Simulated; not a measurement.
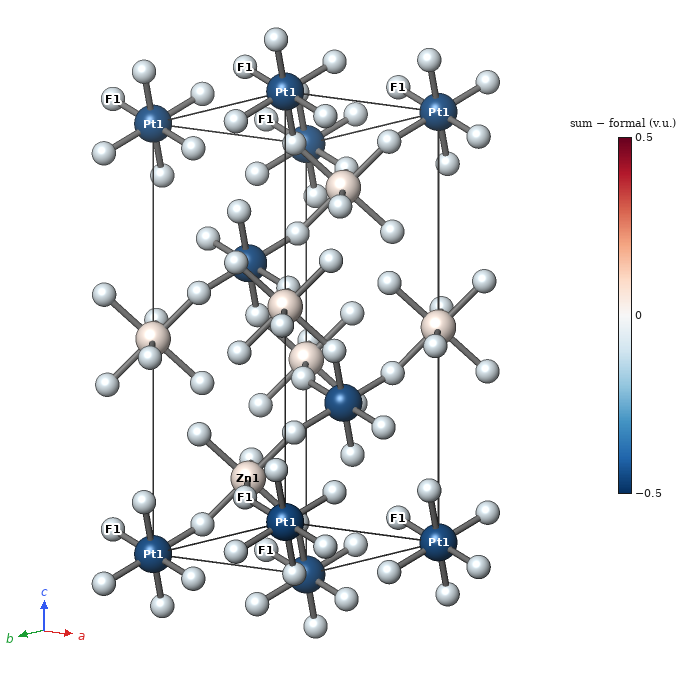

Atoms of ZnPtF6 (R-3) coloured by their computed bond-valence sum less the size of their formal valence (view from a free direction).

Bond valence s = exp((R0 − d)/b), R0 fitted to published crystal structures with b = 0.37 Å; R0 in Å: Zn2+–F 1.615; Pt4+–F 1.744.

Origin of the cell: the geometry relaxed with DFT PBEsol, scalar-relativistic, plane waves, PAW.

```
Zn Pt F
1.0
     5.01798    0.00000    0.00000
    -2.50899    4.34570    0.00000
     0.00000    0.00000   13.72185
Zn Pt F
3 3 18
Direct
  0.33333 0.66667 0.16667
  0.00000 0.00000 0.50000
  0.66667 0.33333 0.83333
  0.00000 0.00000 0.00000
  0.66667 0.33333 0.33333
  0.33333 0.66667 0.66667
  0.01732 0.32405 0.08229
  0.30673 0.98268 0.08229
  0.67595 0.69327 0.08229
  0.64934 0.00928 0.25105
  0.35994 0.35066 0.25105
  0.99072 0.64006 0.25105
  0.68399 0.65739 0.41562
  0.97340 0.31601 0.41562
  0.34261 0.02660 0.41562
  0.31601 0.34261 0.58438
  0.02660 0.68399 0.58438
  0.65739 0.97340 0.58438
  0.35066 0.99072 0.74895
  0.64006 0.64934 0.74895
  0.00928 0.35994 0.74895
  0.98268 0.67595 0.91771
  0.69327 0.01732 0.91771
  0.32405 0.30673 0.91771
```

Site labels: Zn1 at 0.333, 0.667, 0.167; Pt1 at 0.000, 0.000, 0.000; F1 at 0.017, 0.324, 0.082.

Question: Which site departs most from its formal valence?

Answer: Pt1, whose sum is 3.54 against 4: it is underbonded, its bonds being long for the ion.

Question: Give the sums of all sites.

Answer:
| site | x, y, z | formal valence | bond-valence sum | difference |
| --- | --- | --- | --- | --- |
| Zn1 | 0.333, 0.667, 0.167 | +2 | 2.05 | 0.05 |
| Pt1 | 0.000, 0.000, 0.000 | +4 | 3.54 | -0.46 |
| F1 | 0.017, 0.324, 0.082 | −1 | 0.93 | -0.07 |

Question: Is the structure strained by this measure?

Answer: The global instability index (root mean square of the differences over all atoms) is 0.17 v.u.: moderate strain, common in real structures.

The PBEsol cell relaxation behind this (8 atoms in its input) took 23 s of wall time on 2 threads of Arm Neoverse V1, with a peak memory of 0.49 GiB. Launch command: `dft run input.yaml --threads 2 --pin off --max-ram 5120MiB --backend cpu --events-out ev --progress --plain --runs-dir out`. The host was shared with other jobs. The program was a development build.
